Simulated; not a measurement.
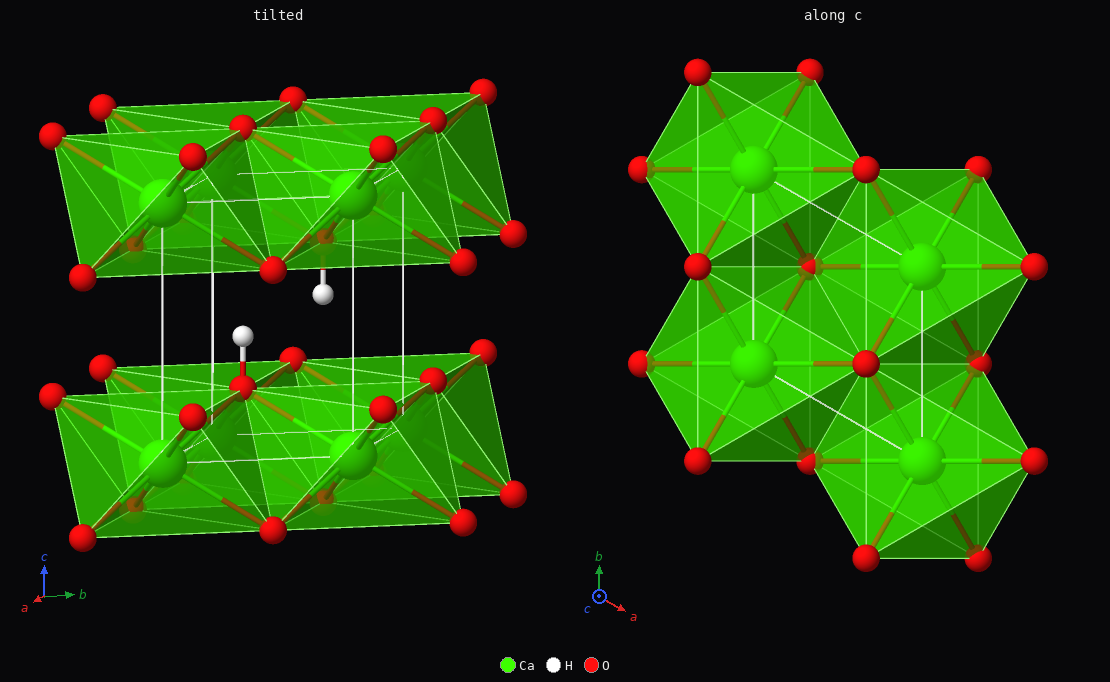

This polyhedral model is shown slightly off an axis and along the c axis. The conventional unit cell is outlined; an atom on or near a face, edge or corner is repeated at each equivalent position. A few atoms beyond the faces are included.

CaH2O2, CaAl₂Si₂ type, space group P-3m1 (No. 164), a = 3.568 Å, b = 3.568 Å, c = 4.763 Å, α = 90.00°, β = 90.00°, γ = 120.00°. Starting structure: a structure listed in the Materials Project. Earlier steps of the study, as a rule a relaxation of our own, may have changed the cell and positions, so they can lie some per cent off the listed ones. A calculation with the program used it as input.

This one geometry was computed with an electronic-structure code (DFT, plane waves, PAW) at six levels of theory: PBE, LDA, HSE06, r2SCAN0, r2SCAN and dielectric-dependent PBE0 (fraction 1/eps_inf of PBE).

**Which level gives the highest pressure at this volume, and what does that say about its equilibrium volume?**

Highest: PBE (3.4 GPa), which points to the largest equilibrium volume. Lowest, with the smallest volume: LDA (-2.3 GPa). Levels within 0.5 GPa of each other can't be told apart.

**How does the band gap change with the level of theory?**

LDA: a gap of 4.10 eV, direct; PBE: a gap of 4.40 eV, direct; r2SCAN: a gap of 5.00 eV, direct; HSE06: a gap of 6.13 eV, direct; r2SCAN0: a gap of 7.23 eV, direct; dielectric-dependent PBE0 (fraction 1/eps_inf of PBE): a gap of 8.05 eV, direct.

**Collect the results in a table.**

| level | cutoff (eV) | k-mesh of the run's cell | gap (eV) | pressure (GPa) |
| --- | --- | --- | --- | --- |
| PBE | 420 | 12×12×6 | 4.40 | 3.4 |
| LDA | 420 | 12×12×6 | 4.10 | -2.3 |
| HSE06 | 420 | 6×6×4 | 6.13 | 1.1 |
| r2SCAN0 | 500 | 6×6×4 | 7.23 | -0.6 |
| r2SCAN | 500 | 12×12×6 | 5.00 | 0.8 |
| dielectric-dependent PBE0 (fraction 1/eps_inf of PBE) | 420 | 6×6×4 | 8.05 | -0.1 |

Gaps are taken on the k-mesh, the band path or extra points of each run.

Timing: 6 timed runs behind this (inputs of 5 atoms) took 4 to 63 s of wall time each (median 27 s), on 4 threads of Arm Neoverse V1. For example: LDA single point, 4 s; PBE band structure, 4.3 s; r2SCAN single point, 9.8 s; HSE06 single point, 44 s; r2SCAN0 single point, 59 s. Launch command: `dft run input.yaml --threads 4 --pin off --max-ram 5529MiB --backend cpu --events-out ev --progress --plain --runs-dir out`. This isn't a like-for-like benchmark. The hosts were shared, and the program was a development build.
